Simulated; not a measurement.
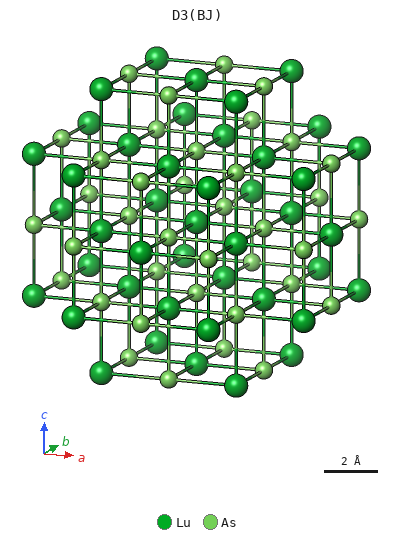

A crystal of LuAs (set up in Fm-3m), relaxed (cell and atoms) with several dispersion corrections. The picture shows the result with D3(BJ). Style: ball-and-stick. Shown: the conventional cell (4 times the calculation's cell), slightly off an axis. Lengths and directions refer to the drawn axes.

Computed with an electronic-structure code: PBEsol, built-in PAW. Settings: plane-wave cutoff 420 eV; k-point mesh 8 × 8 × 8; occupations fermi-dirac; smearing width 0.05 eV; no spin polarisation; cell and atoms relaxed; force threshold 0.01 eV/Å.

| dispersion correction | volume (Å³/atom) | a (Å) |
| --- | --- | --- |
| D4 | ? | ? |
| D3(BJ) | 21.255 | 5.540 |
| D3(BJ)-ATM | 21.380 | 5.551 |
| none | 22.082 | 5.611 |

Question: One row is withheld. What does the calculation give there?

Answer: With D4 the volume falls between D3(BJ)-ATM (21.380) and none (22.082). The calculation gives 21.725 Å³/atom (a = 5.581 Å). In order of volume: D3(BJ) < D3(BJ)-ATM < D4 < none; the spread is 3.9 %.

Whether another phase lies lower wasn't checked.

Time and hardware: 4 timed runs behind this (inputs of 2 atoms) took 6.5 to 7.7 s of wall time each, on 2 threads of Arm Neoverse V2. Among them: PBEsol cell relaxation, 6.5 s; PBEsol+D4 cell relaxation, 7 s; PBEsol+D3(BJ) cell relaxation, 7.7 s. Each time covers all that its run computed. The hosts were shared with other jobs. The program was a development build.
